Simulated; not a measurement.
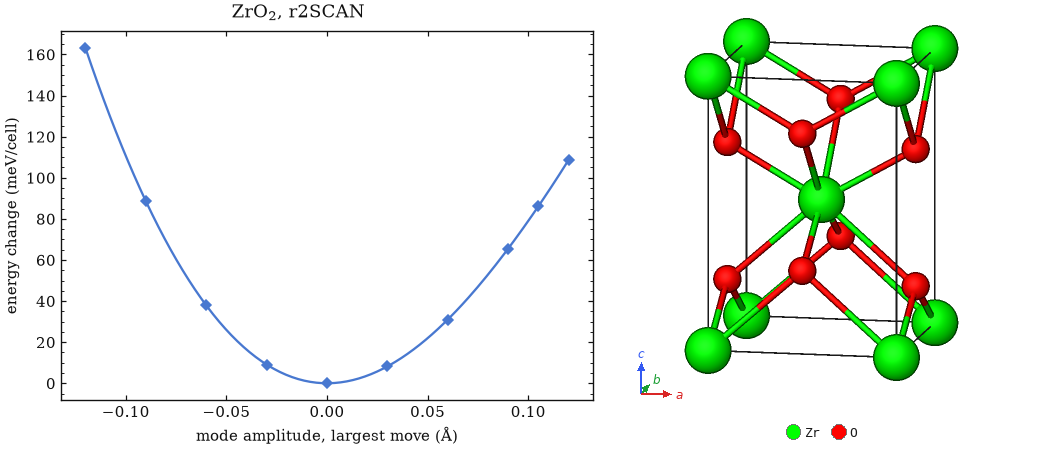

The picture above shows the energy change against mode amplitude for ZrO₂, space group P4_2/nmc (No. 137). The cell is drawn beside the plot.

The given structure:
```yaml
crystal:
  lattice:
    - [3.60145, 0.00000, 0.00000]
    - [0.00000, 3.60145, 0.00000]
    - [0.00000, 0.00000, 5.22811]
  atoms:
    - { symbol: Zr, position: [0.00000, 0.00000, 0.00000] }
    - { symbol: Zr, position: [0.50000, 0.50000, 0.50000] }
    - { symbol: O, position: [0.00000, 0.50000, 0.19678] }
    - { symbol: O, position: [0.00000, 0.50000, 0.69678] }
    - { symbol: O, position: [0.50000, 0.00000, 0.30322] }
    - { symbol: O, position: [0.50000, 0.00000, 0.80322] }
```

Displacement pattern for amplitude 1 (x, y, z for each atom, in the order of the cell):
```json
{"atom": "Zr1", "x": "0.00", "y": "0.00", "z": "0.16"}
{"atom": "Zr2", "x": "0.00", "y": "0.00", "z": "-0.16"}
{"atom": "O3", "x": "0.00", "y": "0.00", "z": "1.00"}
{"atom": "O4", "x": "0.00", "y": "0.00", "z": "0.81"}
{"atom": "O5", "x": "0.00", "y": "0.00", "z": "-1.00"}
{"atom": "O6", "x": "0.00", "y": "0.00", "z": "-0.81"}
```

Computed with an electronic-structure code: a normal mode of the cell frozen into a crystal at growing amplitude, by plane-wave density functional theory with PAW datasets, free energies less that of the undisturbed cell; scalar-relativistic. Level: r2SCAN, no spin polarisation.

wave cutoff 500 eV; k mesh 6×6×6; occupations Gaussian; smearing width 0.05 eV; k shift (0, 0, 0) (mesh steps); start relaxed.

> Is the given structure stable along this path?

Yes: the energy rises on both sides of the starting structure, which is therefore a minimum along this path.

> What does the calculation give for the harmonic force constant k (E = k x²/2 near the start)?

19.2 eV/Å².

> What does the calculation give for the phonon wavenumber?

300 cm⁻¹.

Cost: 10 of the runs behind this (r2SCAN single point; inputs of 6 atoms) needed 4.9 to 30 s of wall time each (median 6.6 s), on 1 to 2 threads of Intel Xeon at 2.5 GHz (Skylake/Cascade Lake) or virtual AMD Turin (Zen 5). Launch command of the longest: `dft run input.yaml --threads 1 --pin off --max-ram 2560MiB --backend cpu --events-out ev --progress --plain --runs-dir out`. The hosts were shared, and the program was a development build.
